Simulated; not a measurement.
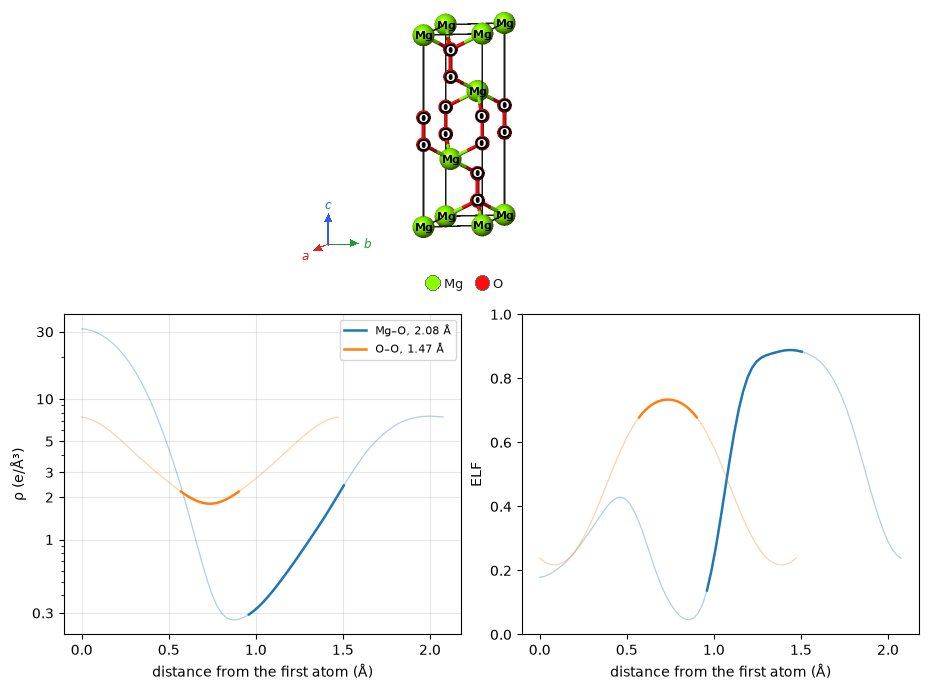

The picture shows: MgO2. Valence electron density and ELF along straight lines between neighbouring atoms. Thin, pale parts lie inside the atomic spheres. The structure is drawn too.

Space group R-3m; a cell that goes back to a database of computed crystals (as listed there, or changed since), not necessarily the ambient phase; started from the database structure prototype, which need not be the ambient phase; not relaxed (largest force 0.8 eV/Å).

Theory: DFT, HSE06, plane waves, PAW.

The density is the valence pseudo-density of a PAW calculation; it isn't the true density close to the nuclei.

Question: Compare the contacts.

Answer: Mg–O (2.08 Å): the density is about 0.35 e/Å³ at the midpoint; the ELF peaks at about 0.90 in the valence shell of O, 0.6 Å from its nucleus, and is about 0.35 at the midpoint; an ionic contact with no shared pair.
O–O (1.47 Å): ρ is about 1.8 e/Å³ halfway; the ELF peaks at about 0.75 between the atoms.

The HSE06 single point behind this (3 atoms in its input) needed 6.2 s on 4 threads of Arm Neoverse N1, with a peak memory of 0.47 GiB. Command: `dft run input.yaml --threads 4 --pin off --max-ram 4608MiB --backend cpu --events-out ev --progress --plain --runs-dir out`. The host was shared with other jobs. The program was a development build.
